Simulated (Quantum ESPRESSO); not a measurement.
**Band-structure run of Os (part 2 of 2)**

The same run, continued: Os (P6₃/mmc, 2 atoms in the cell); Kohn-Sham DFT of a periodic cell, LDA, PseudoDojo 0.4.1 SR LDA standard, no spin polarisation (Quantum ESPRESSO 7.5); cutoff 1006.82 eV, 11×11×6 k-mesh, fermi-dirac of 0.05 eV. The structure derives from an entry of the Crystallography Open Database.

### Log, continued
```
   -60.8140 -60.7623 -20.4655 -20.0295 -19.8987 -19.8334 -19.7278 -19.7267
    17.0777  18.9787  21.3410  21.8690  22.2817  23.1191  23.4325  23.7007
    25.6346  25.9400  27.4862  28.5135  38.8531  40.2027  41.9087  43.9364

          k = 0.0909 0.1575-0.3165 (  2008 PWs)   bands (ev):

   -60.7882 -60.7882 -20.2470 -20.2470 -19.8251 -19.8251 -19.7718 -19.7718
    18.2211  18.2211  21.3477  21.3477  22.6566  22.6566  23.3213  23.3213
    26.6612  26.6612  27.2187  27.2187  40.1791  40.1791  42.6167  42.6167

          k = 0.0909 0.2624 0.0000 (  2015 PWs)   bands (ev):

   -60.8179 -60.7298 -20.5810 -20.1457 -20.0467 -19.8967 -19.7172 -19.6893
    17.0231  19.5576  21.2079  21.5324  22.8621  22.9445  24.1933  24.6218
    24.9043  25.7428  28.1653  33.2682  34.4353  40.5288  41.7082  42.0534

          k = 0.0909 0.2624 0.1055 (  2024 PWs)   bands (ev):

   -60.8121 -60.7357 -20.5536 -20.1149 -20.0660 -19.9116 -19.7351 -19.6982
    17.2572  19.7003  21.1189  21.3311  22.5724  23.1942  23.7844  24.7215
    25.3322  25.7121  28.0298  31.4330  36.2758  40.7930  41.7158  42.5388

          k = 0.0909 0.2624 0.2110 (  2028 PWs)   bands (ev):

   -60.7960 -60.7519 -20.4711 -20.1942 -19.9963 -19.8978 -19.7799 -19.7459
    17.9175  19.7936  20.5606  21.5144  22.1261  23.1530  23.5432  24.5055
    25.9738  26.3256  27.5433  29.4320  38.2259  41.2776  42.4550  43.0375

          k = 0.0909 0.2624-0.3165 (  2028 PWs)   bands (ev):

   -60.7740 -60.7740 -20.3415 -20.3415 -19.8912 -19.8912 -19.8113 -19.8113
    18.8761  18.8761  21.0657  21.0657  22.4321  22.4321  23.9995  23.9995
    26.7685  26.7685  27.6918  27.6918  40.2243  40.2243  42.6763  42.6763

          k = 0.0909 0.3674 0.0000 (  2028 PWs)   bands (ev):

   -60.7923 -60.7246 -20.4523 -20.3430 -20.1996 -19.9946 -19.7686 -19.7595
    18.2195  19.4866  20.4051  21.5043  22.5532  23.0963  23.7519  25.7009
    26.3570  27.2774  28.3514  34.2155  35.5441  37.3003  39.4016  40.7046

          k = 0.0909 0.3674 0.1055 (  2024 PWs)   bands (ev):

   -60.7878 -60.7292 -20.5092 -20.2841 -20.1928 -19.9919 -19.7891 -19.7499
    18.2403  19.6497  20.4097  21.4247  22.5448  23.1313  23.7589  25.6571
    26.6071  26.9429  28.2631  32.5832  35.8740  38.8249  39.9233  41.2254

          k = 0.0909 0.3674 0.2110 (  2031 PWs)   bands (ev):

   -60.7754 -60.7416 -20.5305 -20.3732 -20.0525 -19.9541 -19.8374 -19.7685
    18.4381  19.6552  20.3484  21.5228  22.5400  23.2876  23.7980  25.3241
    26.7777  27.1400  27.9676  30.2231  36.9838  40.3005  40.8103  42.1761

          k = 0.0909 0.3674-0.3165 (  2032 PWs)   bands (ev):

   -60.7585 -60.7585 -20.4780 -20.4780 -19.9418 -19.9418 -19.8381 -19.8381
    18.9483  18.9483  21.0248  21.0248  22.9721  22.9721  24.4250  24.4250
    27.4956  27.4956  28.1914  28.1914  38.8240  38.8240  42.2459  42.2459

          k = 0.0909 0.4724 0.0000 (  2035 PWs)   bands (ev):

   -60.7698 -60.7236 -20.4950 -20.3242 -20.3165 -20.0624 -19.8589 -19.7915
    18.8916  19.1309  19.6868  22.2472  22.3388  23.3882  23.7674  27.1338
    27.5818  28.4546  28.9899  33.9213  34.7141  37.1764  37.3988  39.8596

          k = 0.0909 0.4724 0.1055 (  2026 PWs)   bands (ev):

   -60.7667 -60.7267 -20.5638 -20.3876 -20.2065 -20.0425 -19.8512 -19.7939
    18.5421  19.2410  20.3305  21.3326  22.5318  23.7421  24.1612  26.9266
    27.6686  27.8603  29.0770  33.0264  34.4091  37.7102  38.2402  40.3676

          k = 0.0909 0.4724 0.2110 (  2032 PWs)   bands (ev):

   -60.7583 -60.7352 -20.6176 -20.5031 -20.0722 -19.9663 -19.8872 -19.7932
    18.3961  19.3199  20.3372  21.2361  22.7825  24.1178  24.7950  25.8951
    27.3149  28.3394  28.8511  30.8596  35.1912  37.4927  40.0472  41.3142

          k = 0.0909 0.4724-0.3165 (  2032 PWs)   bands (ev):

   -60.7467 -60.7467 -20.5945 -20.5945 -19.9790 -19.9790 -19.8448 -19.8448
    18.7379  18.7379  20.7969  20.7969  23.8486  23.8486  25.0187  25.0187
    27.9936  27.9936  29.2713  29.2713  36.4113  36.4113  42.1132  42.1132

          k = 0.0909 0.5774 0.0000 (  2027 PWs)   bands (ev):

   -60.7598 -60.7248 -20.5514 -20.3602 -20.2596 -20.0866 -19.9093 -19.8035
    18.9250  19.0987  19.4412  22.2761  22.7243  23.2458  24.0529  27.9922
    28.0866  28.4857  30.4820  31.7543  35.4543  35.9813  38.1777  39.1871

          k = 0.0909 0.5774 0.1055 (  2039 PWs)   bands (ev):

   -60.7575 -60.7271 -20.6046 -20.4270 -20.1851 -20.0508 -19.8899 -19.8094
    18.5217  19.0626  20.3614  21.3573  22.3656  24.0762  24.5800  27.5660
    28.0388  28.2779  30.1345  31.5864  35.2474  36.1678  37.6815  40.1776

          k = 0.0909 0.5774 0.2110 (  2033 PWs)   bands (ev):

   -60.7511 -60.7336 -20.6573 -20.5497 -20.0818 -19.9466 -19.9179 -19.8056
    18.3134  19.1848  20.3626  21.1048  22.6831  24.6514  25.2844  26.2427
    27.9359  28.5095  29.4885  31.0432  34.9764  35.4232  39.4534  41.4193

          k = 0.0909 0.5774-0.3165 (  2048 PWs)   bands (ev):

   -60.7423 -60.7423 -20.6394 -20.6394 -19.9933 -19.9933 -19.8448 -19.8448
    18.6401  18.6401  20.6890  20.6890  23.9620  23.9620  25.7006  25.7006
    27.9844  27.9844  30.1641  30.1641  35.0026  35.0026  41.6450  41.6450

          k = 0.1818 0.3149 0.0000 (  2023 PWs)   bands (ev):

   -60.7957 -60.7251 -20.4701 -20.2449 -20.2366 -19.9613 -19.7963 -19.7569
    18.2062  20.1685  20.6198  20.6747  22.4035  22.9596  23.9348  25.1076
    26.3317  27.2858  28.1887  34.2915  35.3930  38.2924  38.7735  41.5790

          k = 0.1818 0.3149 0.1055 (  2032 PWs)   bands (ev):

   -60.7910 -60.7298 -20.4963 -20.2584 -20.1652 -19.9910 -19.8125 -19.7426
    18.3223  20.1626  20.6506  20.7555  22.4584  22.9887  23.5492  25.1639
    26.6649  26.8980  28.2094  32.6039  36.2342  39.1825  39.5138  41.8976

          k = 0.1818 0.3149 0.2110 (  2036 PWs)   bands (ev):

   -60.7781 -60.7428 -20.4993 -20.3392 -20.0247 -19.9986 -19.8482 -19.7560
    18.6721  19.8467  20.8961  21.0618  22.2713  22.7789  23.3866  25.1055
    26.7713  27.2068  28.0376  30.2790  37.6126  40.0249  41.4824  42.3571

          k = 0.1818 0.3149-0.3165 (  2036 PWs)   bands (ev):

   -60.7605 -60.7605 -20.4397 -20.4397 -19.9688 -19.9688 -19.8245 -19.8245
    19.2302  19.2302  21.2891  21.2891  22.1179  22.1179  24.2316  24.2316
    27.6733  27.6733  28.1761  28.1761  39.5228  39.5228  42.3979  42.3979

          k = 0.1818 0.4199 0.0000 (  2036 PWs)   bands (ev):

   -60.7725 -60.7234 -20.4005 -20.3412 -20.3025 -20.0640 -19.8660 -19.8458
    19.2564  19.8795  19.9509  21.1322  22.1840  23.4774  23.5175  25.9703
    27.5702  28.1979  28.9953  34.2243  35.5783  36.4378  37.5345  41.0098

          k = 0.1818 0.4199 0.1055 (  2032 PWs)   bands (ev):

   -60.7692 -60.7267 -20.4862 -20.3779 -20.1776 -20.0838 -19.8891 -19.8028
    19.0865  19.9346  20.1893  21.1249  22.4351  23.1358  23.5617  25.9498
    27.3753  27.9171  29.2739  33.7289  34.6904  36.9659  39.0776  41.2875

          k = 0.1818 0.4199 0.2110 (  2033 PWs)   bands (ev):

   -60.7603 -60.7357 -20.5468 -20.4554 -20.1097 -20.0211 -19.9027 -19.7762
    19.0103  19.7179  20.5588  21.6827  22.2303  22.8610  23.7239  25.4329
    27.0232  28.4477  29.3792  31.2857  35.9417  38.0529  40.1790  41.7504

          k = 0.1818 0.4199-0.3165 (  2038 PWs)   bands (ev):

   -60.7480 -60.7480 -20.5309 -20.5309 -20.0526 -20.0526 -19.8211 -19.8211
    19.2536  19.2536  21.2708  21.2708  22.5905  22.5905  24.2622  24.2622
    28.2160  28.2160  29.6057  29.6057  37.5802  37.5802  41.0366  41.0366

          k = 0.1818 0.5249 0.0000 (  2031 PWs)   bands (ev):

   -60.7554 -60.7257 -20.4926 -20.3163 -20.2307 -20.1525 -19.9325 -19.9039
    19.4756  19.6457  19.6721  21.9301  22.1900  23.0846  24.1135  27.1051
    28.0077  28.1980  30.4507  32.2103  34.5455  36.4229  39.1100  40.5286

          k = 0.1818 0.5249 0.1055 (  2037 PWs)   bands (ev):

   -60.7534 -60.7277 -20.5368 -20.3909 -20.2212 -20.0685 -19.9528 -19.8540
    19.0269  19.8220  20.3600  21.1997  22.2235  23.4913  24.1807  26.9895
    27.4005  28.2814  30.5684  32.2446  35.2012  35.9028  38.4100  40.9902

          k = 0.1818 0.5249 0.2110 (  2034 PWs)   bands (ev):

   -60.7480 -60.7331 -20.5920 -20.5056 -20.1814 -20.0277 -19.9099 -19.7990
    18.8877  19.9035  20.4076  21.6215  21.8069  23.6835  24.5369  25.7249
    27.3369  28.4504  30.8660  32.0740  34.9748  36.3694  38.3122  41.2456

          k = 0.1818 0.5249-0.3165 (  2034 PWs)   bands (ev):

   -60.7406 -60.7406 -20.5844 -20.5844 -20.1058 -20.1058 -19.8156 -19.8156
    19.2053  19.2053  21.0716  21.0716  22.8968  22.8968  24.9234  24.9234
    27.9384  27.9384  31.4419  31.4419  35.5745  35.5745  39.9502  39.9502

          k = 0.2727 0.4724 0.0000 (  2043 PWs)   bands (ev):

   -60.7537 -60.7262 -20.4335 -20.3216 -20.2191 -20.1564 -19.9788 -19.9420
    19.5090  19.9786  20.5395  21.0233  22.1457  23.0131  24.1168  26.5211
    28.0056  28.0576  30.4366  32.3986  34.0304  36.9385  39.5954  41.4924

          k = 0.2727 0.4724 0.1055 (  2034 PWs)   bands (ev):

   -60.7518 -60.7280 -20.4401 -20.4342 -20.2166 -20.0996 -19.9845 -19.8722
    19.5619  19.9054  20.7476  20.8466  22.5448  22.6613  24.0379  26.5190
    27.2342  28.2789  30.6805  32.6963  34.8224  35.8194  40.0872  40.6533

          k = 0.2727 0.4724 0.2110 (  2028 PWs)   bands (ev):

   -60.7468 -60.7330 -20.5270 -20.4910 -20.2309 -20.0936 -19.8957 -19.8003
    19.6163  19.7036  20.9441  21.3025  22.1054  22.8223  23.9643  25.4481
    27.1900  28.4474  31.1520  32.9553  34.9657  36.2364  39.2985  39.7634

          k = 0.2727 0.4724-0.3165 (  2024 PWs)   bands (ev):

   -60.7399 -60.7399 -20.5424 -20.5424 -20.1681 -20.1681 -19.8065 -19.8065
    19.6130  19.6130  21.2945  21.2945  22.4223  22.4223  24.3162  24.3162
    27.9681  27.9681  31.9458  31.9458  36.2076  36.2076  38.9459  38.9459

          k = 0.2727 0.5774 0.0000 (  2043 PWs)   bands (ev):

   -60.7429 -60.7310 -20.4483 -20.2624 -20.2478 -20.1351 -20.0280 -20.0162
    19.3745  20.2839  20.3885  21.4329  22.2841  22.6867  24.4591  27.1560
    27.6869  28.0040  31.1360  31.2254  33.1839  38.6758  40.5748  40.8587

          k = 0.2727 0.5774 0.1055 (  2038 PWs)   bands (ev):

   -60.7421 -60.7318 -20.4577 -20.3527 -20.3264 -20.0642 -20.0095 -19.9223
    19.4859  20.3125  20.4348  21.1708  22.3368  22.7249  24.4027  27.0673
    27.2229  27.8292  31.5085  31.5342  34.1395  38.0931  38.4943  40.5969

          k = 0.2727 0.5774 0.2110 (  2040 PWs)   bands (ev):

   -60.7399 -60.7339 -20.5172 -20.4744 -20.3053 -20.1326 -19.8701 -19.8233
    19.6190  20.2405  20.6847  21.0064  22.3495  22.7119  24.3575  25.5374
    27.3783  27.8358  32.3999  32.7318  35.5772  36.7449  36.8092  39.3087

          k = 0.2727 0.5774-0.3165 (  2028 PWs)   bands (ev):

   -60.7369 -60.7369 -20.5356 -20.5356 -20.2225 -20.2225 -19.8010 -19.8010
    19.8277  19.8277  21.0894  21.0894  22.4550  22.4550  24.5898  24.5898
    27.6068  27.6068  33.5685  33.5685  35.2758  35.2758  37.8909  37.8909

     the Fermi energy is    25.8347 ev

!    total energy              =    -405.10364250 Ry
     estimated scf accuracy    <          1.3E-10 Ry
     smearing contrib. (-TS)   =      -0.00097227 Ry
     internal energy E=F+TS    =    -405.10267023 Ry

     The total energy is F=E-TS. E is the sum of the following terms:
     one-electron contribution =     -43.40726835 Ry
     hartree contribution      =      45.25880248 Ry
     xc contribution           =     -82.19454362 Ry
     ewald contribution        =    -324.75966073 Ry

     convergence has been achieved in   7 iterations

     Forces acting on atoms (cartesian axes, Ry/au):

     atom    1 type  1   force =     0.00000000    0.00000000    0.00000000
     atom    2 type  1   force =     0.00000000    0.00000000    0.00000000

     Total force =     0.000000     Total SCF correction =     0.000000

     Computing stress (Cartesian axis) and pressure

          total   stress  (Ry/bohr**3)                   (kbar)     P=      -95.66
  -0.00063764  -0.00000000   0.00000000          -93.80       -0.00        0.00
   0.00000000  -0.00063764   0.00000000            0.00      -93.80        0.00
   0.00000000   0.00000000  -0.00067556            0.00        0.00      -99.38

=------------------------------------------------------------------------------=
   JOB DONE.
=------------------------------------------------------------------------------=
```

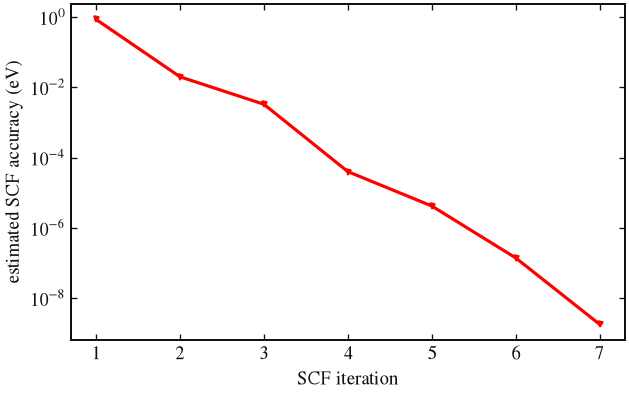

*Convergence of the self-consistent field: estimated SCF accuracy against the iteration.*

The field takes 7 iterations in all.

This output came from the following input.

### The input
```
&CONTROL
  calculation = 'scf'
  prefix = 'pwscf'
  outdir = './tmp'
  pseudo_dir = './pseudo'
  tprnfor = .true.
  tstress = .true.
  disk_io = 'low'
/
&SYSTEM
  ibrav = 0
  nat = 2
  ntyp = 1
  ecutwfc = 74
  nbnd = 24
  occupations = 'smearing'
  smearing = 'fd'
  degauss = 0.00367493
/
&ELECTRONS
  conv_thr = 4d-10
  electron_maxstep = 120
  mixing_beta = 0.5
/
ATOMIC_SPECIES
Os   190.2300 Os.upf
CELL_PARAMETERS angstrom
   2.7341000000    0.0000000000    0.0000000000
  -1.3670500000    2.3678000565    0.0000000000
   0.0000000000    0.0000000000    4.3197000000
ATOMIC_POSITIONS crystal
Os     0.6666666667    0.3333333333    0.7500000000
Os     0.3333333333    0.6666666667    0.2500000000
K_POINTS automatic
11 11 6 0 0 0
```

### File bands.in
```
&CONTROL
  calculation = 'bands'
  prefix = 'pwscf'
  outdir = './tmp'
  pseudo_dir = './pseudo'
  disk_io = 'low'
  verbosity = 'high'
/
&SYSTEM
  ibrav = 0
  nat = 2
  ntyp = 1
  ecutwfc = 74
  nbnd = 24
  occupations = 'smearing'
  smearing = 'fd'
  degauss = 0.00367493
/
&ELECTRONS
  conv_thr = 1d-08
  electron_maxstep = 120
  mixing_beta = 0.5
  diago_full_acc = .true.
/
ATOMIC_SPECIES
Os   190.2300 Os.upf
CELL_PARAMETERS angstrom
   2.7341000000    0.0000000000    0.0000000000
  -1.3670500000    2.3678000565    0.0000000000
   0.0000000000    0.0000000000    4.3197000000
ATOMIC_POSITIONS crystal
Os     0.6666666667    0.3333333333    0.7500000000
Os     0.3333333333    0.6666666667    0.2500000000
K_POINTS crystal
60
 0.0000000000  0.0000000000  0.0000000000 1
 0.0714285714  0.0000000000  0.0000000000 1
 0.1428571429  0.0000000000  0.0000000000 1
 0.2142857143  0.0000000000  0.0000000000 1
 0.2857142857  0.0000000000  0.0000000000 1
 0.3571428571  0.0000000000  0.0000000000 1
 0.4285714286  0.0000000000  0.0000000000 1
 0.5000000000  0.0000000000  0.0000000000 1
 0.4583333333  0.0833333333  0.0000000000 1
 0.4166666667  0.1666666667  0.0000000000 1
 0.3750000000  0.2500000000  0.0000000000 1
 0.3333333333  0.3333333333  0.0000000000 1
 0.2962962963  0.2962962963  0.0000000000 1
 0.2592592593  0.2592592593  0.0000000000 1
 0.2222222222  0.2222222222  0.0000000000 1
 0.1851851852  0.1851851852  0.0000000000 1
 0.1481481481  0.1481481481  0.0000000000 1
 0.1111111111  0.1111111111  0.0000000000 1
 0.0740740741  0.0740740741  0.0000000000 1
 0.0370370370  0.0370370370  0.0000000000 1
 0.0000000000  0.0000000000  0.0000000000 1
 0.0000000000  0.0000000000  0.1250000000 1
 0.0000000000  0.0000000000  0.2500000000 1
 0.0000000000  0.0000000000  0.3750000000 1
 0.0000000000  0.0000000000  0.5000000000 1
 0.0625000000  0.0000000000  0.5000000000 1
 0.1250000000  0.0000000000  0.5000000000 1
 0.1875000000  0.0000000000  0.5000000000 1
 0.2500000000  0.0000000000  0.5000000000 1
 0.3125000000  0.0000000000  0.5000000000 1
 0.3750000000  0.0000000000  0.5000000000 1
 0.4375000000  0.0000000000  0.5000000000 1
 0.5000000000  0.0000000000  0.5000000000 1
 0.4666666667  0.0666666667  0.5000000000 1
 0.4333333333  0.1333333333  0.5000000000 1
 0.4000000000  0.2000000000  0.5000000000 1
 0.3666666667  0.2666666667  0.5000000000 1
 0.3333333333  0.3333333333  0.5000000000 1
 0.3030303030  0.3030303030  0.5000000000 1
 0.2727272727  0.2727272727  0.5000000000 1
 0.2424242424  0.2424242424  0.5000000000 1
 0.2121212121  0.2121212121  0.5000000000 1
 0.1818181818  0.1818181818  0.5000000000 1
 0.1515151515  0.1515151515  0.5000000000 1
 0.1212121212  0.1212121212  0.5000000000 1
 0.0909090909  0.0909090909  0.5000000000 1
 0.0606060606  0.0606060606  0.5000000000 1
 0.0303030303  0.0303030303  0.5000000000 1
 0.0000000000  0.0000000000  0.5000000000 1
 0.5000000000  0.0000000000  0.5000000000 1
 0.5000000000  0.0000000000  0.3750000000 1
 0.5000000000  0.0000000000  0.2500000000 1
 0.5000000000  0.0000000000  0.1250000000 1
 0.5000000000  0.0000000000  0.0000000000 1
 0.3333333333  0.3333333333  0.0000000000 1
 0.3333333333  0.3333333333  0.1000000000 1
 0.3333333333  0.3333333333  0.2000000000 1
 0.3333333333  0.3333333333  0.3000000000 1
 0.3333333333  0.3333333333  0.4000000000 1
 0.3333333333  0.3333333333  0.5000000000 1
```

Command:
```bash
OMP_NUM_THREADS=1 pw.x -in pw.in > pw.out
OMP_NUM_THREADS=1 pw.x -in bands.in > bands.out
```

### Results in brief

```tsv
quantity	value
outcome	converged
space group (tolerance 0.01 Å)	P6₃/mmc (194)
electrons treated	32
free energy	−5511.7158 eV
Fermi energy	25.835 eV
gap on the k-point mesh	none (metallic)
pressure	−9.57 GPa
largest force (length of the vector)	under 0.001 eV/Å
hardware	1 thread of Arm Neoverse V1, 24 GiB of memory available, shared host
wall time	63 s
peak memory	0.1 GiB
```

### Notes

Spin–orbit coupling is left out, which matters for Os. The cell is under a tension of 9.6 GPa at this level, so it is not at its equilibrium volume.
